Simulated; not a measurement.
**Mending a single-point calculation on MoS2**

System: MoS2 (slab, 6 atoms in the cell).
Method of run A: DFT, PBE, dispersion d3bj, plane waves, PAW, PAW set soft_1, no spin polarisation.

The structure derives from an entry of the Crystallography Open Database. Some settings of this run were made unusual or wrong on purpose. Text and figures count atoms from 1; the logs count them from 0 in places.

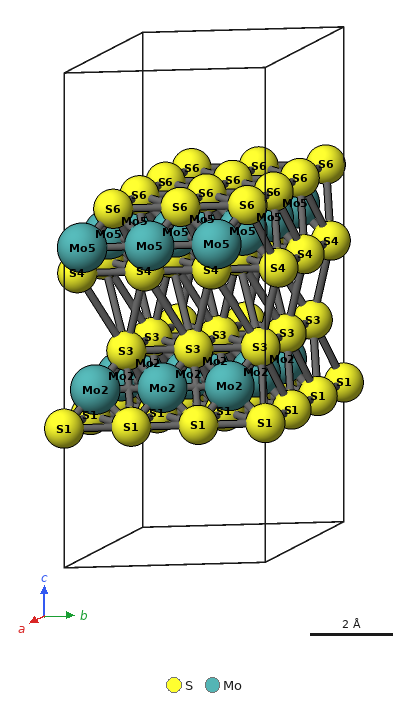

Figure 1. The structure as given in the input (ball-and-stick view of the 3 × 3 repeat of the cell, with the vacuum cut short, seen slightly off an axis; atoms are numbered from 1 in the order of the input).

### Input file, run A
```yaml
crystal:
  lattice:
    - [1.65878959, 0.0, 0.0]
    - [-0.82939479, 1.43655392, 0.0]
    - [0.0, 0.0, 12.66721496]
  atoms:
    - { symbol: S, position: [0.0, 0.0, 0.1879889547] }
    - { symbol: Mo, position: [0.6666666667, 0.3333333333, 0.2552219154] }
    - { symbol: S, position: [0.3333333333, 0.6666666667, 0.3224548761] }
    - { symbol: S, position: [0.5, 1.0, 0.4828721175] }
    - { symbol: Mo, position: [1.1666666667, 1.3333333333, 0.5501050781] }
    - { symbol: S, position: [0.8333333333, 1.6666666667, 0.6173380388] }
basis:
  ecutwfc: 420
kpoints:
  mp_grid: { grid: [12, 12, 1] }
hamiltonian:
  xc: pbe
  pseudopotentials: { kind: paw, paw: { folder: soft_1 } }
  dispersion: d3bj
scf:
  occupations: { method: gaussian, width: 0.1 }
  max_iter: 80
output:
  forces: true
  eigenvalues: true
efield:
  axis: 3
  dipole_correction: true
  ramp_width: 0.04
```

Command:
```bash
dft run input.yaml --threads 1 --pin off --max-ram 3072MiB --backend cpu --events-out ev --progress --plain --runs-dir out
```

Hardware: 1 thread of Arm Neoverse V2, 24 GiB of memory available, shared host.

### Output, shortened to warnings, some set-up lines, iterations and results (run A)
```
WARN: efield: at this solve's end the planar-averaged density reaches 6.79e-3 e/Å³ inside the ramp window [0.8037, 0.0016] (bound 1e-5 e/Å³); the window's nearer edge stands 2.36 Å from this solve's nearest atom along the axis. Its work functions, free energy, forces, stress, dipole, levels and responses can be off, and this figure does not tell by how much. The cell may have no vacuum along …
Basis set: ecut = 420 eV, 589 PW (Γ), exchange–correlation on 24×24×180 points (8 copies of the dense FFT grid, shifted against one another)
Symmetry: 2 space group operations
k-points: 43 of 144 (time reversal used)
Initial density: superposition of atomic densities (neutral atoms: chi_scale 0, normalization atom)
[...]
SCF iter   1: F=—  HF=-12977.803304 eV  |F-HF|=—  |Δ(HF+E_count)|=         —  Δρ=5.08e-1  dr2=2.41e2  ethr=3.10e-3  p=0.000 e·Å  D=7.60e-4 V/Å  ΔV_dip=-0.01 eV  …
SCF iter   2: F=—  HF=-13026.070619 eV  |F-HF|=—  |Δ(HF+E_count)|=    4.83e1  Δρ=5.70e-1  dr2=1.56e3  ethr=3.10e-3  p=0.028 e·Å  D=1.68e-1 V/Å  ΔV_dip=-2.12 eV  …
SCF iter   3: F=—  HF=-12955.027325 eV  |F-HF|=—  |Δ(HF+E_count)|=    7.10e1  Δρ=2.50e-1  dr2=6.95e1  ethr=3.10e-3  p=0.004 e·Å  D=2.37e-2 V/Å  ΔV_dip=-0.30 eV  …
SCF iter   4: F=—  HF=-12949.266849 eV  |F-HF|=—  |Δ(HF+E_count)|=    5.76e0  Δρ=7.83e-2  dr2=4.59e0  ethr=3.10e-3  p=-0.023 e·Å  D=-1.36e-1 V/Å  ΔV_dip=1.73 eV  …
SCF iter   5: F=—  HF=-12947.991249 eV  |F-HF|=—  |Δ(HF+E_count)|=    1.28e0  Δρ=4.41e-2  dr2=1.61e0  ethr=3.10e-3  p=-0.007 e·Å  D=-4.32e-2 V/Å  ΔV_dip=0.55 eV  …
[... 7 lines ...]
SCF iter  13: F=—  HF=-12947.577650 eV  |F-HF|=—  |Δ(HF+E_count)|=   1.92e-5  Δρ=1.31e-4  dr2=2.30e-5  ethr=4.06e-8  p=0.000 e·Å  D=3.83e-4 V/Å  ΔV_dip=-0.00 eV  …
SCF iter  14: F=—  HF=-12947.577649 eV  |F-HF|=—  |Δ(HF+E_count)|=   9.86e-7  Δρ=2.72e-5  dr2=5.50e-7  ethr=4.06e-8  p=0.000 e·Å  D=3.06e-4 V/Å  ΔV_dip=-0.00 eV  …
SCF iter  15: F=—  HF=-12947.577649 eV  |F-HF|=—  |Δ(HF+E_count)|=   2.48e-7  Δρ=2.01e-5  dr2=1.57e-7  ethr=1.06e-9  p=0.000 e·Å  D=2.75e-4 V/Å  ΔV_dip=-0.00 eV  …
SCF iter  16: F=-12947.577649 eV  HF=-12947.577649 eV  |F-HF|=9.72e-8  |Δ(HF+E_count)|=   2.44e-8  Δρ=6.83e-6  dr2=6.67e-8  ethr=1.92e-10  p=0.000 e·Å  D=3.15e-4 V/Å  …
SCF 1 converged in 16 iterations: F = -12947.577649 eV  dr2 = 6.67e-8
SCF converged after 16 iterations
Free energy (F): -12947.577649 eV
Harris-Foulkes:  -12947.577649 eV  (|F-HF|=9.72e-8)
Internal energy: -12947.570267 eV  (E = F + TS)
E sigma→0 (E₀):  -12947.573958 eV
Entropy (-TS):   -0.007382 eV (-1.230 meV/atom)
Fermi energy:    43.792136 eV
Dipole field:    D = -0.000360 V/Å  (p = -0.000060 e·Å, saw-weighted, corrected)
Work function:   Φ+ = 3.4727 eV (in doubt: plateau slope 9.4e-1 eV/Å)   Φ− = 3.4922 eV (in doubt: plateau slope 8.1e-1 eV/Å)
Levels:          The Fermi level and band energies are counted from a zero that moves with the ramp; work functions are not
Vacuum region:   at the solve's end the planar-averaged density reaches 6.79e-3 e/Å³ inside the ramp window [0.8037, 0.0016] (bound 1e-5 e/Å³)
--- Per-component energies (eV) ---
  E_band       = 510.943895
  E_kinetic    = 2325.310164
  E_local      = -47172.364004  (includes V_loc(G=0)·N_el)
  E_nonlocal   = 823.493318
  E_hartree    = 23102.023287
  E_xc         = -878.316836
  E_vxc        = -989.700379  (∫ρ·V_xc dr)
  E_paw        = -9098.985938  (= ΣΔE_a)
  E_vpaw       = -679.804922  (= ΣTr[D̂ρ^β])
  E_aug_tail   = 0.000118  (compensation charges beyond the density's cutoff)
  E_efield     = 0.000000  (sawtooth field / dipole correction)
  E_vefield    = 0.000000  (∫n·V_field dr)
  E_ewald      = 17963.123880
  E_disp       = -11.854256  (pairwise vdW)
  E_smearing   = -0.007382  (= −TS)
  E_closure    = 0.000000  (closes the sum)
  Σ components = -12947.577649   (vs F -12947.577649, Δ=0.00e0)
--- Forces (eV/Å), atoms counted from 1 ---
  atom   1  S      0.00000000     0.13698995  -256.06415594
  atom   2  Mo    -0.00000000    -0.51005345    -0.43918842
  atom   3  S      0.00000000     1.54155956   250.84522011
  atom   4  S     -0.00000000    -1.54154736  -250.84534864
  atom   5  Mo     0.00000000     0.51001681     0.43925766
  atom   6  S     -0.00000000    -0.13696569   256.06451980
  max |Σ_I F_I| component: 3.05e-4 eV/Å
```

Question: Diagnose this run and give a change of the input that cures it.

Answer: This input holds a deliberate fault: a lattice far too small (`crystal.lattice`). The atoms are squeezed together and the pressure is enormous. The program still converged; that alone doesn't make its numbers results for the intended system. Notes on the run: the density in the vacuum is higher than it should be, so vacuum levels may be off.

A run of the same system that converges differs from this input as follows (lines with − go, lines with + come):
```diff
-    - [1.65878959, 0.0, 0.0]
-    - [-0.82939479, 1.43655392, 0.0]
-    - [0.0, 0.0, 12.66721496]
+    - [3.134659268, 0.0, 0.0]
+    - [-1.567329634, 2.7146945583, 0.0]
+    - [0.0, 0.0, 23.9375765799]
-  max_iter: 80
```

### Output, shortened to warnings, some set-up lines, iterations and results (run B)
```
Basis set: ecut = 420 eV, 3957 PW (Γ), exchange–correlation on 48×48×324 points (8 copies of the dense FFT grid, shifted against one another)
Symmetry: 2 space group operations
k-points: 43 of 144 (time reversal used)
Initial density: superposition of atomic densities (neutral atoms: chi_scale 0, normalization atom)
[...]
SCF iter   1: F=—  HF=-13529.177062 eV  |F-HF|=—  |Δ(HF+E_count)|=         —  Δρ=6.60e-2  dr2=1.51e1  ethr=3.10e-3  p=-0.000 e·Å  D=-1.52e-6 V/Å  ΔV_dip=0.00 eV  …
SCF iter   2: F=—  HF=-13526.726106 eV  |F-HF|=—  |Δ(HF+E_count)|=    2.45e0  Δρ=3.52e-2  dr2=2.47e0  ethr=3.10e-3  p=0.001 e·Å  D=5.39e-4 V/Å  ΔV_dip=-0.01 eV  …
SCF iter   3: F=—  HF=-13526.180974 eV  |F-HF|=—  |Δ(HF+E_count)|=   5.45e-1  Δρ=9.91e-3  dr2=2.59e-1  ethr=3.10e-3  p=-0.000 e·Å  D=-2.61e-4 V/Å  ΔV_dip=0.01 eV  …
SCF iter   4: F=—  HF=-13526.101936 eV  |F-HF|=—  |Δ(HF+E_count)|=   7.90e-2  Δρ=1.88e-3  dr2=8.29e-3  ethr=4.98e-4  p=0.000 e·Å  D=3.83e-5 V/Å  ΔV_dip=-0.00 eV  …
SCF iter   5: F=—  HF=-13526.101623 eV  |F-HF|=—  |Δ(HF+E_count)|=   3.13e-4  Δρ=3.31e-4  dr2=2.61e-4  ethr=1.59e-5  p=-0.000 e·Å  D=-6.30e-7 V/Å  ΔV_dip=0.00 eV  …
SCF iter   6: F=—  HF=-13526.101683 eV  |F-HF|=—  |Δ(HF+E_count)|=   6.06e-5  Δρ=7.47e-5  dr2=7.65e-6  ethr=5.02e-7  p=0.000 e·Å  D=1.66e-5 V/Å  ΔV_dip=-0.00 eV  …
SCF iter   7: F=—  HF=-13526.101715 eV  |F-HF|=—  |Δ(HF+E_count)|=   3.14e-5  Δρ=1.65e-5  dr2=5.99e-7  ethr=1.47e-8  p=-0.000 e·Å  D=-4.60e-6 V/Å  ΔV_dip=0.00 eV  …
SCF iter   8: F=—  HF=-13526.101715 eV  |F-HF|=—  |Δ(HF+E_count)|=   2.21e-7  Δρ=5.77e-6  dr2=1.02e-7  ethr=1.92e-10  p=0.000 e·Å  D=1.82e-6 V/Å  ΔV_dip=-0.00 eV  …
SCF iter   9: F=-13526.101715 eV  HF=-13526.101715 eV  |F-HF|=9.51e-9  |Δ(HF+E_count)|=   6.06e-9  Δρ=1.44e-6  dr2=2.28e-9  ethr=1.92e-10  p=-0.000 e·Å  D=-5.25e-7 V/Å  …
SCF 1 converged in 9 iterations: F = -13526.101715 eV  dr2 = 2.28e-9
SCF converged after 9 iterations
Free energy (F): -13526.101715 eV
Harris-Foulkes:  -13526.101715 eV  (|F-HF|=9.51e-9)
Internal energy: -13526.083591 eV  (E = F + TS)
E sigma→0 (E₀):  -13526.092653 eV
Entropy (-TS):   -0.018123 eV (-3.021 meV/atom)
Fermi energy:    3.426458 eV
Dipole field:    D = 0.000013 V/Å  (p = 0.000014 e·Å, saw-weighted, corrected)
Work function:   Φ+ = 5.0932 eV   Φ− = 5.0935 eV
Levels:          The Fermi level and band energies are counted from a zero that moves with the ramp; work functions are not
--- Per-component energies (eV) ---
  E_band       = -709.384700
  E_kinetic    = 1267.333719
  E_local      = -29048.491426  (includes V_loc(G=0)·N_el)
  E_nonlocal   = 434.312704
  E_hartree    = 13882.306220
  E_xc         = -707.793200
  E_vxc        = -769.977934  (∫ρ·V_xc dr)
  E_paw        = -8857.318676  (= ΣΔE_a)
  E_vpaw       = -357.174323  (= ΣTr[D̂ρ^β])
  E_aug_tail   = 0.000090  (compensation charges beyond the density's cutoff)
  E_efield     = 0.000000  (sawtooth field / dipole correction)
  E_vefield    = 0.000000  (∫n·V_field dr)
  E_ewald      = 9505.672007
  E_disp       = -2.105028  (pairwise vdW)
  E_smearing   = -0.018123  (= −TS)
  E_closure    = 0.000000  (closes the sum)
  Σ components = -13526.101715   (vs F -13526.101715, Δ=0.00e0)
--- Forces (eV/Å), atoms counted from 1 ---
  atom   1  S      0.00000000     0.00188707     0.01516524
  atom   2  Mo     0.00000000    -0.00709724     0.03287096
  atom   3  S      0.00000000    -0.00336094     0.06814264
  atom   4  S      0.00000000     0.00336096    -0.06814412
  atom   5  Mo     0.00000000     0.00709727    -0.03286773
  atom   6  S      0.00000000    -0.00188710    -0.01516718
  max |Σ_I F_I| component: 1.95e-7 eV/Å
```

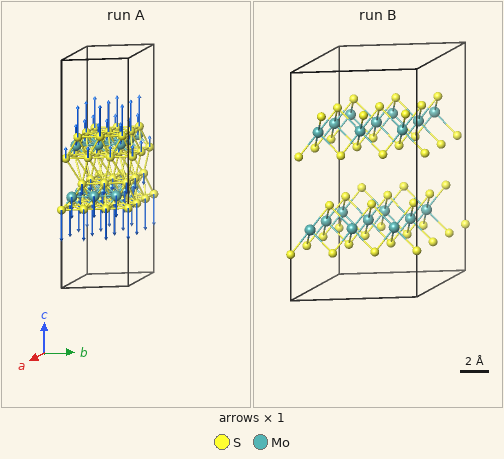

Figure 2. The two input geometries at one scale (ball-and-stick view of the 3 × 3 repeat of the cell, with the vacuum cut short, seen slightly off an axis). The blue arrows on the first give the shifts of the atoms relative to the cell, at true length. The largest moves relative to the cell, 2.42 Å, are those of S atoms. Largest moves by element: S 2.42 Å, Mo 1.66 Å. In the plane the drawn cell goes a 4.976 → 9.404 Å (+89.0 %), b 4.976 → 9.404 Å (+89.0 %). Among the contacts that change: S–S 2.395 → 4.525 Å, S–S 2.088 → 3.945 Å, S–S 1.954 → 3.693 Å, Mo–Mo 1.659 → 3.135 Å.

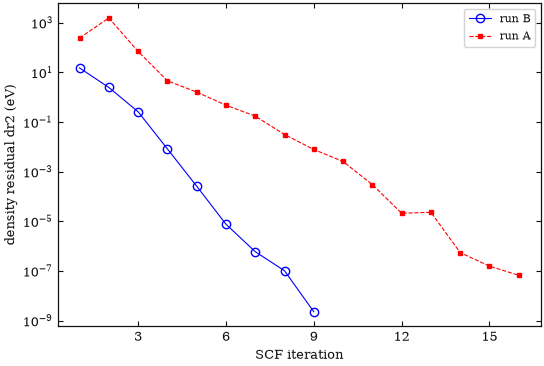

Figure 3. Convergence of the two runs: density residual dr2 against the SCF iteration. Run B takes 9 iterations in all, and run A takes 16.

### The two runs side by side

```tsv
quantity	run A	run B
outcome	converged	converged
free energy per atom (eV)	−2157.9296	−2254.3503
energy per atom, smearing taken to zero (eV)	−2157.9290	−2254.3488
gap on the mesh (eV)	0.00	0.00
work function (eV)	–	5.09
largest force (eV/Å)	256.065	0.068
SCF iterations	16	9
irreducible k-points	43	43
plane waves at Γ	589	3957
wall time (shared host)	17 s	23 s
```

With the same functional and potentials, run B lies 96420.7 meV per atom lower. The largest force goes from 256.065 to 0.068 eV/Å. The SCF takes 9 iterations against 16. The plane waves at Γ go from 589 to 3957.
